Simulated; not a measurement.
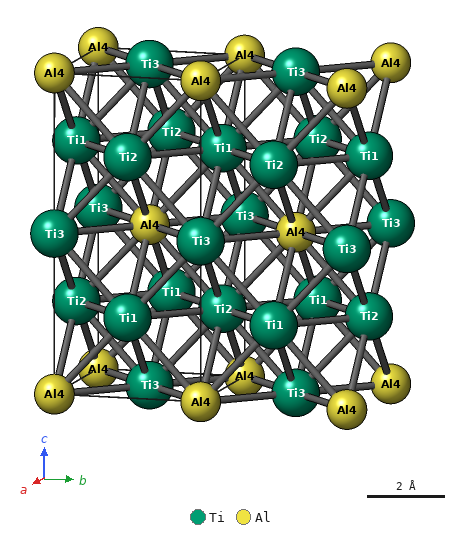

The starting point is a symmetric starting cell of Ti3Al (made from another compound by putting Al in place of In). Style: ball-and-stick. Shown: the conventional cell (2 times the calculation's cell), repeated 1 × 2 × 1 with one cell outlined, slightly off an axis. Lengths and directions refer to the drawn axes.

These are results of an electronic-structure code, DFT PBEsol, scalar-relativistic, plane waves, PAW, not measurements. (plane-wave cutoff 420 eV; k-point mesh 14 × 14 × 14; occupations gaussian; smearing width 0.1 eV; no spin polarisation)

The variant: The cell is strained by −0.1 % along c and +5.9 % across it (volume +12.1 %), the atoms keeping their fractional coordinates. No relaxation follows. The starting cell wasn't computed here and needn't be at equilibrium, so the pressure needn't be due to the change alone.

Question: Predict the response.

Answer: The pressure is −15.0 GPa (not all of it need come from the change, since the unchanged cell can be under pressure at this level too). The principal stresses (compression positive) are −12.4 GPa along c and −16.4 GPa across it. All forces vanish by symmetry. Near-neighbour distances before and after: Al–Ti 2.832 → 3.000 Å, Ti–Ti 2.832 → 3.000 Å, Al–Ti 2.931 → 3.012 Å, Ti–Ti 2.931 → 3.012 Å. The space group stays I4/mmm (No. 139).

The changed structure in the same view:

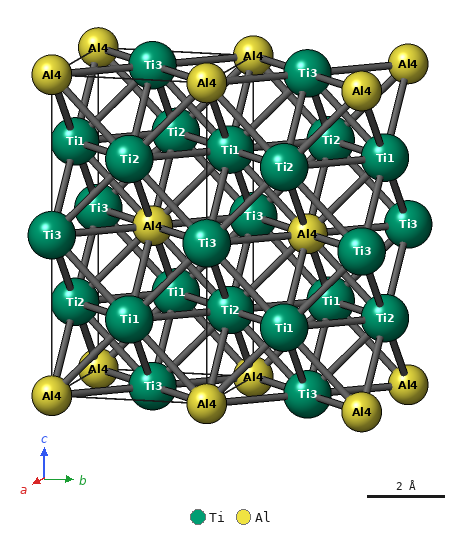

Timing: the PBEsol single point behind this (4 atoms in its input) took 12 s of wall time on one thread (processor not recorded). The program was a development build.
